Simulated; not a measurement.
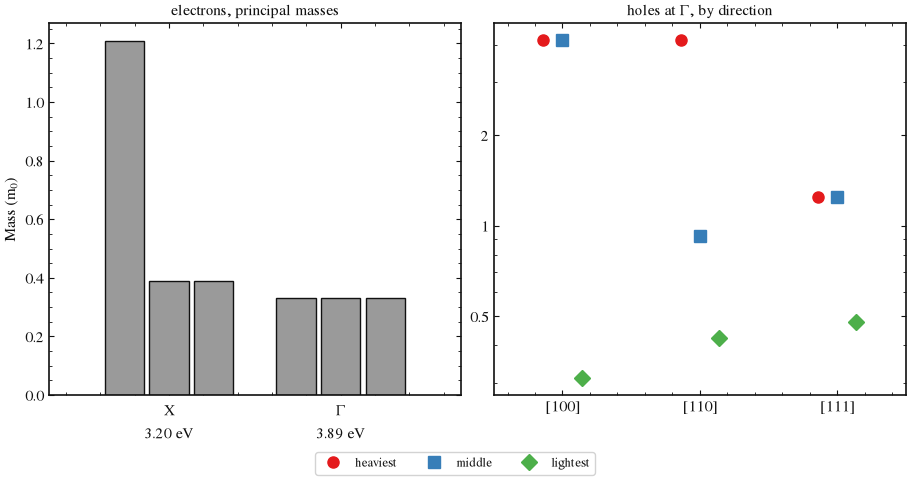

Effective masses at the band extrema of rocksalt SrO, space group Fm-3m, 2 atoms in the primitive cell (cubic a = 5.133 Å), in units of the free-electron mass, from finite differences of the levels. Left, the three principal masses of each conduction valley, with its energy above the valence top; right, the masses of the bands that meet at the valence top.

Method: PBEsol, all-electron LAPW, no spin polarisation, no spin-orbit coupling, 8×8×8 k mesh, fixed occupations.

What are the masses of the lowest valley?

It lies at X, 3.20 eV above the valence top, with one mass of 1.21 and two of 0.39. Its 3 equivalent valleys give a density-of-states mass N^(2/3) (m1 m2 m3)^(1/3) = 1.18, and averaged over them a conductivity mass 3/(1/m1 + 1/m2 + 1/m3) = 0.504.

How do the hole masses depend on direction?

Along [100] 4.13, 4.13 and 0.312; along [110] 4.13, 0.923 and 0.422; along [111] 1.24, 1.24 and 0.479.

Not shown: another valence maximum at X, 0.073 eV under the top.

| valley | energy (eV) | valleys | m1 | m2 | m3 |
| --- | --- | --- | --- | --- | --- |
| X | 3.20 | 3 | 1.21 | 0.39 | 0.39 |
| Γ | 3.89 | 1 | 0.331 | 0.331 | 0.331 |

LDA, GGA and most meta-GGA functionals understate gaps. Without spin-orbit coupling the bands that meet at the top aren't the heavy and light holes of experiment. An understated gap makes light masses too light.

Cost: the run behind this (2 atoms in its input) took 4.8 s on one thread of Intel Xeon 6975P-C (Granite Rapids), with a peak memory of 0.26 GiB. The command was `dft run input.yaml --threads 1 --pin off --max-ram 3072MiB --backend cpu --events-out ev --progress --plain --runs-dir out`. The host was shared, and the program was a development build.
